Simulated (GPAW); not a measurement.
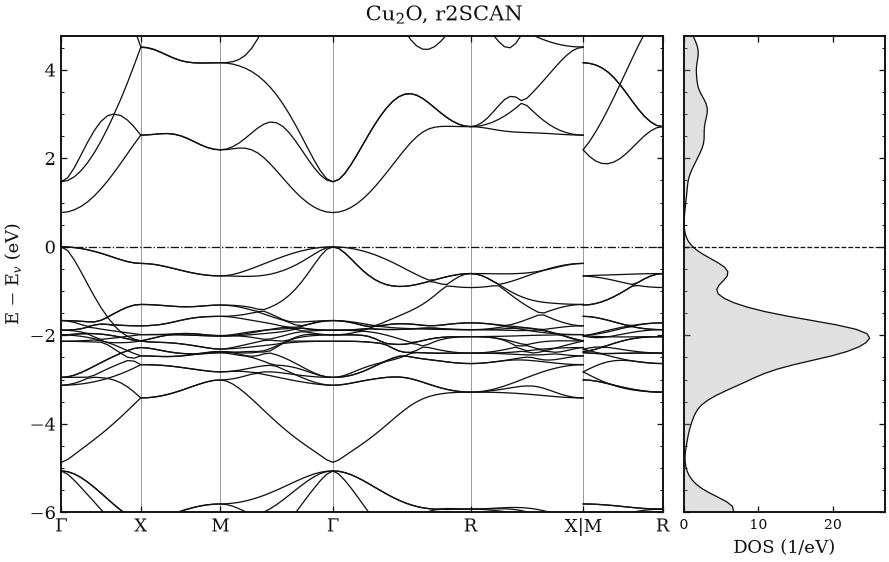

Band structure and density of states. Energies are counted from the top of the valence band. The DOS curve is built from the levels of the k mesh with Gaussians 0.55 eV wide, which also blur the band edges; ripples of that width can come from the mesh.

### Which Bravais lattice do the labels of the path belong to?

A simple cubic lattice: the path Γ–X–M–Γ–R–X|M–R runs through the special points of its Brillouin zone.

System: Cu2O, space group Pn-3m, 6 atoms in the cell; cubic a = 4.260 Å.

Method: r2SCAN, GPAW PAW data sets (gpaw-data 1.2.1), no spin polarisation, no spin-orbit coupling, 6×6×6 k mesh, 600 eV cutoff, Fermi-Dirac smearing of 0.05 eV (GPAW).

### Is there a gap? Give its size, its kind and where the band edges lie.

A semiconductor. The gap along this path is 0.77 eV and direct: both edges lie at Γ.

### Where is the tallest peak of the filled states in the window?

Within the window shown, the tallest peak of the filled states lies 2.1 eV under the valence-band top, at about 25 states per eV and cell.

### How much do the top valence band and the lowest conduction band disperse along the path?

The top valence band spans 0.8 eV and the lowest conduction band 1.9 eV.

### What are the direct gaps at M, R and X?

The direct gaps are 2.84 eV at M, 3.32 eV at R and 2.90 eV at X.

The PAW data sets were made with another functional. LDA, GGA and most meta-GGA functionals understate gaps. The cell was derived from a database entry in an earlier step, so it needn't be the measured one.

Cost: the r2SCAN band structure behind this (6 atoms in its input) took 16 min on one thread of AMD EPYC 7571. The host was shared, so the time is rough.
